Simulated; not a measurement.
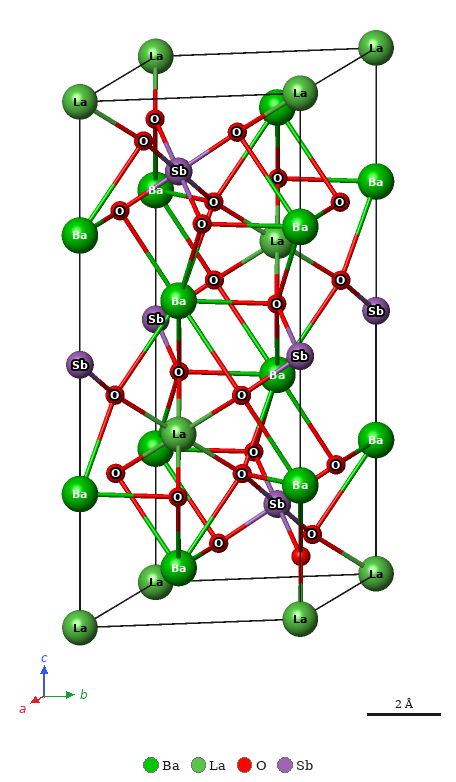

**Figure 1.** The structure as given in the input (ball-and-stick view of the cell 3 times as large as that of the calculation, set on its symmetry axes, seen slightly off an axis). An atom can appear more than once, as a periodic image.

Run report: Ba$_{2}$LaSbO$_{6}$, single-point calculation

- system: Ba$_{2}$LaSbO$_{6}$ (10 atoms in the cell)
- method: DFT, PBE, plane waves, PAW, Ueff = 6 eV on La f, spin-polarised

The structure derives from a Materials Project entry. Figures and captions count atoms from 1; the log counts them from 0 in places.

### Input
```yaml
crystal:
  lattice:
    - [3.0867218958, 1.7821197174, 4.9496346086]
    - [-3.0867218958, 1.7821197174, 4.9496346086]
    - [0.0, -3.5642394349, 4.9496346086]
  atoms:
    - { symbol: Ba, position: [0.2541355358, 0.2541355358, 0.2541355358], spin: 0.2 }
    - { symbol: Ba, position: [0.7458644642, 0.7458644642, 0.7458644642], spin: 0.2 }
    - { symbol: La, position: [0.0, 0.0, 0.0], spin: 0.2 }
    - { symbol: O, position: [0.2809333273, 0.6649342894, 0.786284402], spin: 0.2 }
    - { symbol: O, position: [0.213715598, 0.7190666727, 0.3350657106], spin: 0.2 }
    - { symbol: O, position: [0.6649342894, 0.786284402, 0.2809333273], spin: 0.2 }
    - { symbol: O, position: [0.3350657106, 0.213715598, 0.7190666727], spin: 0.2 }
    - { symbol: O, position: [0.786284402, 0.2809333273, 0.6649342894], spin: 0.2 }
    - { symbol: O, position: [0.7190666727, 0.3350657106, 0.213715598], spin: 0.2 }
    - { symbol: Sb, position: [0.5, 0.5, 0.5], spin: 0.2 }
basis:
  ecutwfc: 420
kpoints:
  mp_grid: { grid: [6, 6, 6] }
hamiltonian:
  xc: pbe
  hubbard: { sites: [{ species: La, l: f, u_eff: 6.0 }], double_counting: fll }
scf:
  occupations: { method: gaussian, width: 0.02 }
output:
  forces: true
  eigenvalues: true
  stress: true
magnetization:
  spin_polarized: true
```

Launch command:
```bash
dft run input.yaml --threads 8 --pin off --max-ram 14336MiB --backend cpu --events-out ev --progress --plain --runs-dir out
```

### Output
```
Ba: projections on atomic orbitals take those of the free atom [Kr 4d10] 5s2 5p6 6s2, of charge +0.00 (hamiltonian.pseudopotentials.projection_atoms); the dataset's partial waves leave at most 9.7e-6 of an orbital's norm unspanned inside its sphere
La: projections on atomic orbitals take those of the free atom [Kr 4d10] 4f0 5s2 5p6 5d1 6s2, of charge +0.00 (hamiltonian.pseudopotentials.projection_atoms); the dataset's partial waves leave at most 1.9e-5 of an orbital's norm unspanned inside its sphere
O: projections on atomic orbitals take those of the free atom [He] 2s2 2p4, of charge +0.00 (hamiltonian.pseudopotentials.projection_atoms); the dataset's partial waves leave at most 1.9e-8 of an orbital's norm unspanned inside its sphere
Sb: projections on atomic orbitals take those of the free atom [Kr] 4d10 5s2 5p3, of charge +0.00 (hamiltonian.pseudopotentials.projection_atoms); the dataset's partial waves leave at most 3.6e-6 of an orbital's norm unspanned inside its sphere
Engine: dft, aarch64-unknown-linux-gnu
Pseudopotentials: kind: paw
Pseudopotential: Ba, paw, valence charge 10, recommended cutoff 420 eV (normal), Ba.paw
Pseudopotential: La, paw, valence charge 11, recommended cutoff 420 eV (normal), La.paw
Pseudopotential: O, paw, valence charge 6, recommended cutoff 420 eV (normal), O.paw
Pseudopotential: Sb, paw, valence charge 15, recommended cutoff 420 eV (normal), Sb.paw
Functional definition: PBE
  parameter kappa = 0.804
  parameter beta = 0.06672455060314922
  exchange = pbe_x(kappa = kappa, mu = beta*pi^2/3)
  correlation = pbe_c(beta = beta)
Crystal: 10 atoms, lattice volume = 163.365 Å³
Basis set: ecut = 420 eV, 3197 PW (Γ), exchange–correlation on 90×90×90 points (8 copies of the dense FFT grid, shifted against one another)
Bands: 52, of which v1, the nominal top of the filled ones, is band 41 counted from 1 (40 counted from 0)
Symmetry: 6 space group operations
Space group: R-3 (ITA 148), of the structure as read, at distance tolerance 5.5e-5 Å
Magnetic group: BNS 148.17 (UNI 1247), of the structure as read, at distance tolerance 5.5e-5 Å
k-points: 40 of 216
Non-local potential: Ba, projectors of the file, l = 0: 3, l = 1: 2, l = 2: 2, l = 3: 2
Non-local potential: La, projectors of the file, l = 0: 3, l = 1: 2, l = 2: 2, l = 3: 3
Non-local potential: O, projectors of the file, l = 0: 2, l = 1: 2, l = 2: 1
Non-local potential: Sb, projectors of the file, l = 0: 2, l = 1: 2, l = 2: 2, l = 3: 2
PAW form: soft (Blöchl's): semilocal exchange-correlation on the pseudo side does not see the compensation charge
PAW one-centre angular grid: Ba, 194 points (default); XC on 64 Gauss nodes
PAW one-centre angular grid: La, 590 points (default); XC on 64 Gauss nodes
PAW one-centre angular grid: O, 110 points (default); XC on 64 Gauss nodes
PAW one-centre angular grid: Sb, 590 points (default); XC on 64 Gauss nodes
Initial density: superposition of atomic densities (chi_scale 0.1, normalization cell, long waves kept (reshape's long-wave potential 0.01 eV rms))
Starting moments: Σ|m| = 2 μB on 10 of 10 sites
Initial wavefunctions: pseudopotential atomic-orbital guess
Functional: x = pbe(κ = 0.804, μ = 0.2195149727645171), c = pbe(β = 0.06672455060314922)
SCF iter   1: F=—  HF=-28052.547287 eV  |F-HF|=—  |Δ(HF+E_count)|=         —  Δρ=3.71e-2 (↑3.71e-2 ↓3.12e-2)  dr2=1.56e1  dr2_m=2.21e-1  M=0.000 μB ∫|m|=0.274 μB  β_m=0.30  ethr=3.10e-3  ⟨swp⟩=8.8  Hψ=21208  notcnv=0
preconditioner: auto → Resta (q_TF=auto, 2.432 Å⁻¹)  ε∞=4.1  [insulator: Δε(μ)=3.357 eV  Ē_g=14.436 eV  σ=0.020 eV  W_gap=1.00  n_scr=50 (ndim 8)  ℏωp=25.3 eV  f_vac=0.000  D(μ)=0.00/eV (n_scr^D=0)  ε∞_Penn≈4.1]
spin=Collinear: Resta preconditioning applied to the charge; magnetization (m = ρ↑ − ρ↓) channel mixes plain (no charge-response kernel on spin).
SCF iter   2: F=—  HF=-28049.986953 eV  |F-HF|=—  |Δ(HF+E_count)|=    2.56e0  Δρ=2.16e-2 (↑2.04e-2 ↓2.16e-2)  dr2=5.63e0  dr2_m=1.18e-1  M=0.000 μB ∫|m|=0.205 μB  β_m=0.30  ethr=3.10e-3  ⟨swp⟩=4.3  Hψ=7529  notcnv=0  defer=376
SCF iter   3: F=—  HF=-28048.609661 eV  |F-HF|=—  |Δ(HF+E_count)|=    1.38e0  Δρ=1.24e-2 (↑8.98e-3 ↓1.24e-2)  dr2=6.86e-1  dr2_m=6.32e-2  M=0.000 μB ∫|m|=0.154 μB  β_m=0.30  ethr=3.10e-3  ⟨swp⟩=6.0  Hψ=8072  notcnv=0  defer=383
SCF iter   4: F=—  HF=-28048.534885 eV  |F-HF|=—  |Δ(HF+E_count)|=   7.48e-2  Δρ=6.27e-3 (↑5.94e-3 ↓6.27e-3)  dr2=9.67e-2  dr2_m=3.40e-2  M=0.000 μB ∫|m|=0.119 μB  β_m=0.30  ethr=8.37e-4  ⟨swp⟩=5.2  Hψ=9214  notcnv=0  defer=404
SCF iter   5: F=—  HF=-28048.550602 eV  |F-HF|=—  |Δ(HF+E_count)|=   1.57e-2  Δρ=4.00e-3 (↑4.00e-3 ↓3.47e-3)  dr2=2.32e-2  dr2_m=1.83e-2  M=0.000 μB ∫|m|=0.094 μB  β_m=0.30  ethr=1.18e-4  ⟨swp⟩=4.3  Hψ=8534  notcnv=0  defer=447
SCF iter   6: F=—  HF=-28048.550787 eV  |F-HF|=—  |Δ(HF+E_count)|=   1.85e-4  Δρ=2.82e-3 (↑2.82e-3 ↓2.53e-3)  dr2=1.78e-3  dr2_m=9.97e-3  M=0.000 μB ∫|m|=0.074 μB  β_m=0.30  ethr=2.83e-5  ⟨swp⟩=4.0  Hψ=7192  notcnv=0  defer=447
SCF iter   7: F=—  HF=-28048.553621 eV  |F-HF|=—  |Δ(HF+E_count)|=   2.83e-3  Δρ=2.02e-3 (↑1.82e-3 ↓2.02e-3)  dr2=3.31e-4  dr2_m=5.48e-3  M=0.000 μB ∫|m|=0.059 μB  β_m=0.30  ethr=2.17e-6  ⟨swp⟩=2.9  Hψ=8850  notcnv=0  defer=447
Mixer restart at iter 7: flushing history
spin-set hold released at iteration 7 (site moments contracting): the magnetisation degrees of freedom join the quasi-Newton model from the next iteration; the mixer history was flushed
SCF iter   8: F=—  HF=-28048.554679 eV  |F-HF|=—  |Δ(HF+E_count)|=   1.06e-3  Δρ=1.47e-3 (↑1.39e-3 ↓1.47e-3)  dr2=1.50e-4  dr2_m=3.04e-3  M=0.000 μB ∫|m|=0.047 μB  β_m=0.65  ethr=4.04e-7  ⟨swp⟩=2.0  Hψ=5744  notcnv=0  defer=447
SCF iter   9: F=—  HF=-28048.556050 eV  |F-HF|=—  |Δ(HF+E_count)|=   1.37e-3  Δρ=2.13e-4 (↑5.11e-5 ↓2.13e-4)  dr2=5.36e-5  dr2_m=2.16e-5  M=0.000 μB ∫|m|=0.008 μB  β_m=0.63  ethr=1.83e-7  ⟨swp⟩=2.9  Hψ=8231  notcnv=0  defer=447
SCF iter  10: F=—  HF=-28048.556149 eV  |F-HF|=—  |Δ(HF+E_count)|=   9.96e-5  Δρ=8.60e-5 (↑8.60e-5 ↓4.53e-5)  dr2=3.37e-6  dr2_m=6.02e-6  M=0.000 μB ∫|m|=0.004 μB  β_m=0.76  ethr=6.53e-8  ⟨swp⟩=2.0  Hψ=6209  notcnv=0  defer=447
SCF iter  11: F=—  HF=-28048.556157 eV  |F-HF|=—  |Δ(HF+E_count)|=   7.55e-6  Δρ=1.73e-5 (↑1.22e-5 ↓1.73e-5)  dr2=2.43e-7  dr2_m=2.82e-7  M=0.000 μB ∫|m|=0.001 μB  β_m=0.78  ethr=4.11e-9  ⟨swp⟩=2.0  Hψ=6886  notcnv=0  defer=447
iter 12 did not close the SCF: its close was put off for a magnetic moment that had not settled (scf_convergence_deferred on its scf_iter line)
SCF iter  12: F=-28048.556157 eV  HF=-28048.556157 eV  |F-HF|=1.07e-8  |Δ(HF+E_count)|=   4.07e-7  Δρ=1.64e-6 (↑1.52e-6 ↓1.64e-6)  dr2=1.77e-8  dr2_m=1.07e-9  M=0.000 μB ∫|m|=0.000 μB  β_m=0.82  ethr=1.22e-10  ⟨swp⟩=18.1  Hψ=27697  notcnv=0
SCF iter  13: F=-28048.556157 eV  HF=-28048.556157 eV  |F-HF|=2.74e-9  |Δ(HF+E_count)|=   1.30e-8  Δρ=5.77e-7 (↑5.77e-7 ↓5.58e-7)  dr2=2.85e-9  dr2_m=4.07e-11  M=0.000 μB ∫|m|=0.000 μB  ethr=2.16e-11  ⟨swp⟩=1.9  Hψ=11961  notcnv=0
SCF 1 converged in 13 iterations: F = -28048.556157 eV  dr2 = 2.85e-9
  greatest PAW one-centre occupation: 0.997 electrons in one spin orbital (limit 2), on the Sb atom at site 9 (counted from 0), in its partial waves of l = 2
```

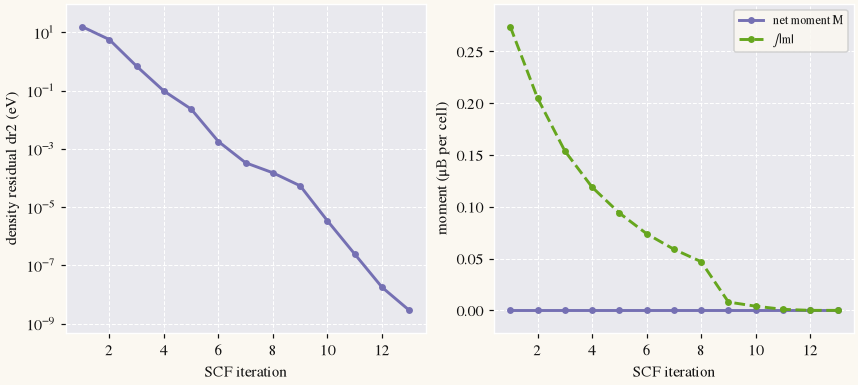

**Figure 2.** Convergence of the self-consistent field: density residual dr2 and magnetic moment against the SCF iteration. The residual falls at every step. The net moment stays at 0.0 μB per cell, and ∫|m| falls to zero.

```
WARN: the starting moments were not kept: the SCF closed with an absolute magnetisation of 7.6e-6 μB, where they sum to 2 μB in size (10 sites). That is at most 0.1 of that sum. Measured as dr2_m measures the in/out step, that magnetisation stands 4.7e-12 eV from none, at or under the dr2_threshold of 1.0e-7 eV: it is no larger than a step whose dr2_m would equal this threshold. The system may hold no moment; this SCF shows only that its start led to no more than that. To try another start: raise the starting moments (crystal.atoms[].spin, magnetization.per_species, magnetization.initial_magnetization, or on a non-collinear deck that types none of these the spinor_matrix: blocks that start its atoms; where the total moment is fixed, keep their sum and leave initial_magnetization as it is; typed ones take the place of any that the run laid by itself, positive ones on a crystal's lanthanoids without a Hubbard term where scf.initial_density.shell_occupations: [] is typed) or, if the notice of its spin-set hold's release reads "site moments contracting" or "site moments show no strong build", lengthen the hold (scf.mixing.spin_hold: { on: { confirm: 4 } }). Each may lead to a state that holds a moment. A second SCF, from the converged charge density, with the starting moments and any scf.initial_density.shell_occupations laid on it anew, would have followed, and was not run: the deck does not ask for one (magnetization.retry_lost_moments is false, the default). To let it run, set magnetization.retry_lost_moments: true and run the deck again, where that key's refused combinations let it; where memory then withholds it, that run's warning says so.
SCF converged after 13 iterations
Magnetization: 0.0000 μB (41.0000 up, 41.0000 down)
Absolute magnetization: 0.0000 μB (∫|ρ↑−ρ↓|, with the PAW one-centre terms)
Spin contamination: 0.0000 ħ² per cell (⟨S²⟩ above its minimum at these occupations)
Per-site moments (μB) at R_I (Å): [(-9.299220120741748e-8, 1.1234135769457818), (-9.299220124013313e-8, 1.1234135769457818), (1.232132740806338e-7, 0.9947646427351672), (-4.7634545213661267e-7, 0.8221768698866289), (-4.763454521050215e-7, 0.8221768698866289), (-4.763454522822953e-7, 0.8221768698866287), (-4.7634545224999544e-7, 0.822176869886629), (-4.763454521318235e-7, 0.8221768698866291), (-4.763454521543592e-7, 0.8221768698866289), (1.88717976162381e-7, 0.8221768698866287)]
Free energy (F): -28048.556157 eV
Harris-Foulkes:  -28048.556157 eV  (|F-HF|=2.74e-9)
Internal energy: -28048.556157 eV  (E = F + TS)
E sigma→0 (E₀):  -28048.556157 eV
Fermi energy:    11.047778 eV
--- Per-component energies (eV) ---
  E_band       = -169.265141
  E_kinetic    = 1797.318196
  E_local      = -4809.782203  (includes V_loc(G=0)·N_el)
  E_nonlocal   = 867.928084
  E_hartree    = 1961.487607
  E_xc         = -1063.485502
  E_vxc        = -1089.273076  (∫ρ·V_xc dr)
  E_hubbard    = 0.510977  (on-site DFT+U / exact-exchange correction)
  E_vhub       = 0.502529  (the Hubbard potential's part of the band-sum identity)
  E_paw        = -21400.405121  (= ΣΔE_a)
  E_vpaw       = -858.946875  (= ΣTr[D̂ρ^β])
  E_aug_tail   = 0.014505  (compensation charges beyond the density's cutoff)
  E_ewald      = -5402.142701
  E_smearing   = -0.000000  (= −TS)
  E_closure    = 0.000000  (closes the sum)
  Σ components = -28048.556157   (vs F -28048.556157, Δ=0.00e0)
--- Forces (eV/Å), atoms counted from 1 ---
  atom   1  Ba     0.00000000     0.00000000    -0.05551800
  atom   2  Ba    -0.00000000    -0.00000000     0.05551800
  atom   3  La     0.00000000     0.00000000    -0.00000000
  atom   4  O     -0.55644143    -0.37274025     0.46199601
  atom   5  O     -0.60102324     0.29552229    -0.46199601
  atom   6  O     -0.04458181     0.66826254     0.46199601
  atom   7  O      0.04458181    -0.66826254    -0.46199601
  atom   8  O      0.60102324    -0.29552229     0.46199601
  atom   9  O      0.55644143     0.37274025    -0.46199601
  atom  10  Sb     0.00000000     0.00000000    -0.00000000
  max |Σ_I F_I| component: 1.67e-16 eV/Å
--- Stress (GPa, compression-positive) ---
        2.945905       0.000000      -0.000000
       -0.000000       2.945905       0.000000
       -0.000000       0.000000       2.786525
  P = ⅓ Tr σ = 2.8928 GPa (28.928 kbar)
--- Band table (eV; the first three rows and the last of 80) ---
  k-point 0 ↑: bands = ["-21.2409", "-18.8091", "-18.8091", "-18.6118", "-18.6012", "-18.6012", "-16.2292", "-16.1385", "-8.3905", "-7.7795", "-7.7795", "-7.6858", "-6.5380", "-6.5380", "-4.5375", "-4.4534", "-4.4534", "-1.7450", "-1.6167", "-1.6167", "-1.3170", "-1.2935", "-1.2935", "1.9193", "5.8289", "5.9570", "5.9570", "6.9325", "6.9325", "7.1966", "7.3260", "7.3260", "8.1723", "8.2048", "8.2048", "8.4345", "8.4345", "8.4699", "8.7698", "8.7698", "8.8014", "13.1124", "13.8689", "14.0225", "14.0225", "14.3811", "14.3811", "14.6800", "14.9245", "14.9245", "16.1294", "16.2888"]
  k-point 1 ↑: bands = ["-21.2404", "-18.8092", "-18.8091", "-18.6118", "-18.6012", "-18.6011", "-16.2235", "-16.1443", "-8.5265", "-7.7177", "-7.6554", "-7.6044", "-6.6660", "-6.6614", "-4.5541", "-4.4224", "-4.3397", "-1.7013", "-1.5877", "-1.5420", "-1.3309", "-1.3171", "-1.2948", "2.0995", "5.5109", "5.6001", "5.7251", "6.9962", "7.1097", "7.1945", "7.4616", "7.5351", "8.0336", "8.0469", "8.1692", "8.2384", "8.4056", "8.4465", "8.7662", "8.7721", "8.8543", "13.4558", "13.9158", "14.0383", "14.1351", "14.4263", "14.5473", "14.9643", "15.1164", "15.2074", "16.0916", "16.2635"]
  k-point 2 ↑: bands = ["-21.2394", "-18.8093", "-18.8091", "-18.6119", "-18.6013", "-18.6011", "-16.2074", "-16.1604", "-8.7185", "-7.5416", "-7.4942", "-7.3683", "-6.9537", "-6.9396", "-4.7484", "-4.2439", "-4.1298", "-1.6037", "-1.5268", "-1.3924", "-1.3621", "-1.3456", "-1.2820", "2.4607", "5.0767", "5.1373", "5.2729", "6.8783", "7.1682", "7.2193", "7.5888", "7.6223", "7.7270", "7.9722", "8.0847", "8.2948", "8.3740", "8.4238", "8.7219", "8.7467", "8.9295", "13.9988", "14.0684", "14.2040", "14.2859", "14.7905", "14.9951", "15.2997", "15.5097", "15.6672", "16.0193", "16.2631"]
  k-point 39 ↓: bands = ["-21.2390", "-18.8092", "-18.8092", "-18.6122", "-18.6011", "-18.6011", "-16.1917", "-16.1744", "-8.7478", "-7.3060", "-7.3060", "-7.2964", "-7.2964", "-7.2016", "-4.8852", "-4.0667", "-4.0667", "-1.4453", "-1.4453", "-1.3513", "-1.3489", "-1.3489", "-1.2895", "2.5614", "4.9938", "4.9938", "5.0560", "6.8779", "7.2665", "7.2665", "7.3064", "7.5876", "7.5876", "8.0238", "8.0238", "8.2500", "8.3408", "8.3408", "8.7370", "8.7484", "8.7484", "14.2140", "14.2833", "14.2833", "14.5330", "15.3452", "15.3452", "15.6342", "15.6342", "15.6586", "15.7642", "16.3214"]
Occupation matrices written to [file]
```

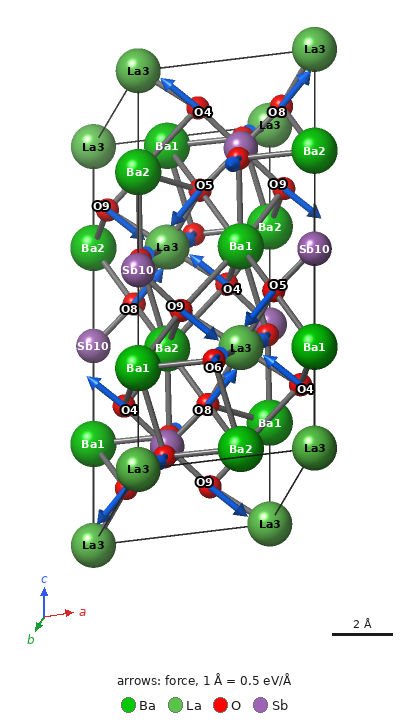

**Figure 3.** Forces on the atoms as blue arrows (ball-and-stick view of the cell 3 times as large as that of the calculation, set on its symmetry axes, seen at an oblique angle; atoms are numbered from 1 in the order of the input); the smallest are left out. The largest act on all 6 O atoms (0.81 eV/Å). The geometry is not a stationary point of this energy.

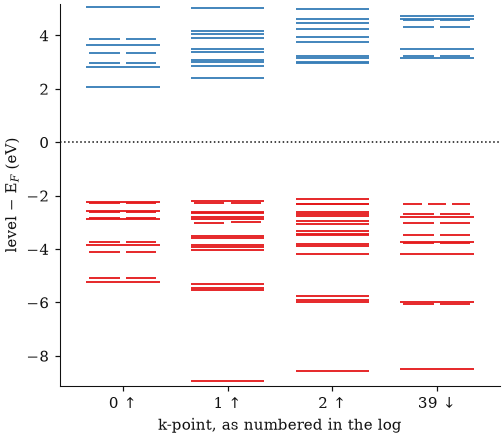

**Figure 4.** Kohn–Sham levels near the Fermi level (dotted) at the few k-points that the log prints; levels within 0.02 eV of each other stand side by side. Among these points the highest filled and lowest empty levels are 4.18 eV apart; the gap on the full mesh, 4.13 eV, has an edge at a point that isn't printed.

### Key numbers

```tsv
quantity	value
outcome	converged
space group (tolerance 0.01 Å)	R-3 (148)
electrons treated	82
free energy	−28048.5562 eV
Fermi energy	11.048 eV
gap on the k-point mesh	4.13 eV
net moment of the cell	0.00 μB
integrated absolute moment	0.00 μB
pressure	2.89 GPa
largest force (length of the vector)	0.814 eV/Å
hardware	8 threads of Arm Neoverse V1, 24 GiB of memory available, shared host
wall time	12 s (CPU time 90 s)
peak memory	1.4 GiB
```

Settings chosen away from the usual ones: magnetization set to {"spin_polarized": true}; hamiltonian.hubbard set to {"sites": [{"species": "La", "l": "f", "u_eff": 6.0}], "double_counting": "fll"}. Warnings of the run: some starting moments were not kept.
